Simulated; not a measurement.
The coordinates of a crystal:

```
CELL_PARAMETERS angstrom
5.60277 0.00000 0.00000
0.00000 2.92195 0.00000
-1.50627 0.00000 5.78266
ATOMIC_POSITIONS crystal
Mn 0.00000 0.00000 0.00000
Cu 0.00000 0.50000 0.50000
O 0.91600 0.50000 0.14300
O 0.58400 0.00000 0.85700
Mn 0.50000 0.50000 0.00000
Cu 0.50000 0.00000 0.50000
O 0.41600 0.00000 0.14300
O 0.08400 0.50000 0.85700
```

Say what kind of structure these coordinates give.

The formula is MnCuO$_{2}$. The structure has C2/m (No. 12) symmetry and a base-centred monoclinic lattice. Atoms per cell: 8 (2 Mn, 2 Cu, 4 O). Coordination numbers (contacts within bonding distance): Mn 6, Cu 2 and O 4. Some metal-metal contacts may not be counted.

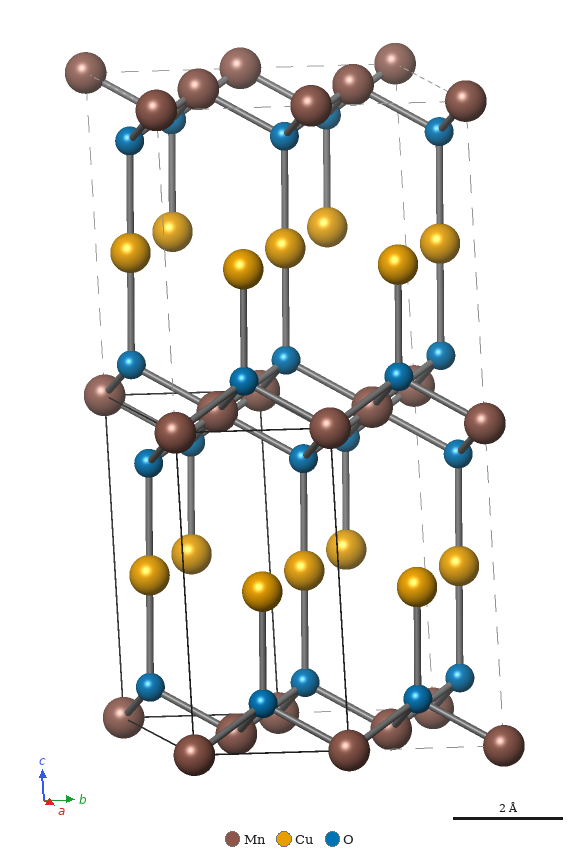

View slightly off an axis, drawn as a ball-and-stick model. The structure is repeated 1×2×2 times; solid lines mark one conventional unit cell. Colours: manganese brown, copper orange, oxygen blue.

The initial geometry was an entry, possibly a prediction, of the Crystallography Open Database. Earlier steps of the study, as a rule a relaxation of our own, may have changed the cell and positions, so they can lie some per cent off the listed ones. A calculation with the program used it as input.

At this level of theory the run's own cell isn't at rest (compressed, at 10 GPa and forces up to 5.6 eV/Å), so its distances can differ from those at equilibrium, the more so the softer the solid.

The PBE+U single point behind this (4 atoms in its input) took 91 s of wall time on one thread of AMD EPYC 7B13 (Zen 3), with a peak memory of 1.3 GiB. Command: `dft run input.yaml --threads 1 --pin off --max-ram 2560MiB --backend cpu --events-out ev --progress --plain --runs-dir out`. The host was shared, and the program was a development build.
